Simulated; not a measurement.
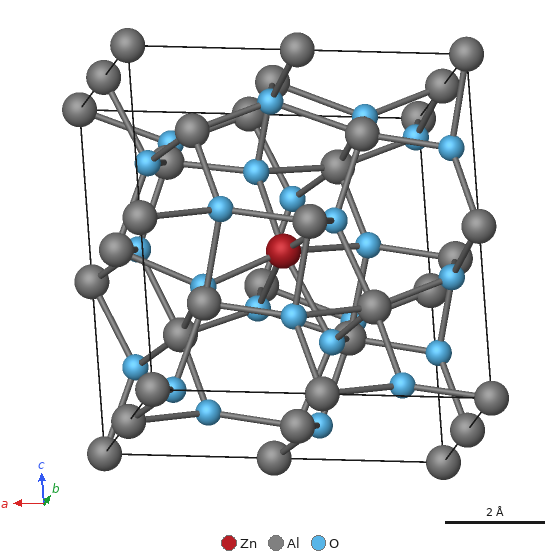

Ball-and-stick representation of a periodic structure, projected from a general direction. Thin lines show the supercell, with boundary atoms drawn in all their periodic places. The host is Al2O3, in a cell of 40 sites, and the cell is neutral.

**What imperfection does the supercell contain?**

Zinc on an aluminium site (a substitutional impurity). It is bonded to six O at about 1.9 to 2.1 Å. Some metal-metal contacts may not be counted.

Computed with DFT PBEsol, scalar-relativistic, plane waves, PAW. Settings: an energy cutoff of 420 eV, a 2×2×2 grid in reciprocal space, Gaussian smearing of 0.02 eV, collinear spins.

**Does the calculation give a net moment?**

Yes, a net moment of 1.0 μB per cell in this solution, though bands are partly filled on the k-mesh, so it needn't be a moment of the defect.

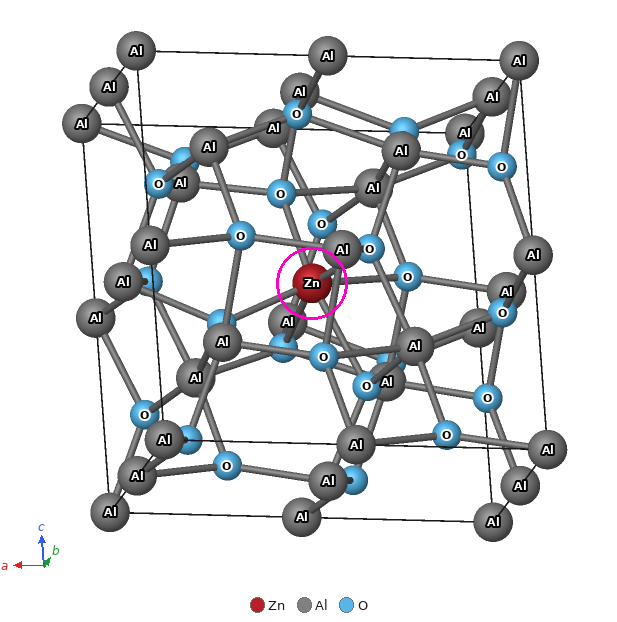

The same cell with a ring at the defect's site.

The atoms were relaxed in the host's cell with DFT PBEsol, scalar-relativistic, plane waves, PAW.

Time and hardware: the PBEsol relaxation behind this (40 atoms in its input) took 47 s of wall time on 8 threads of Intel Xeon at 2.5 GHz (Skylake/Cascade Lake), with a peak memory of 1.2 GiB. The machine was shared with other jobs. The program was a development build.
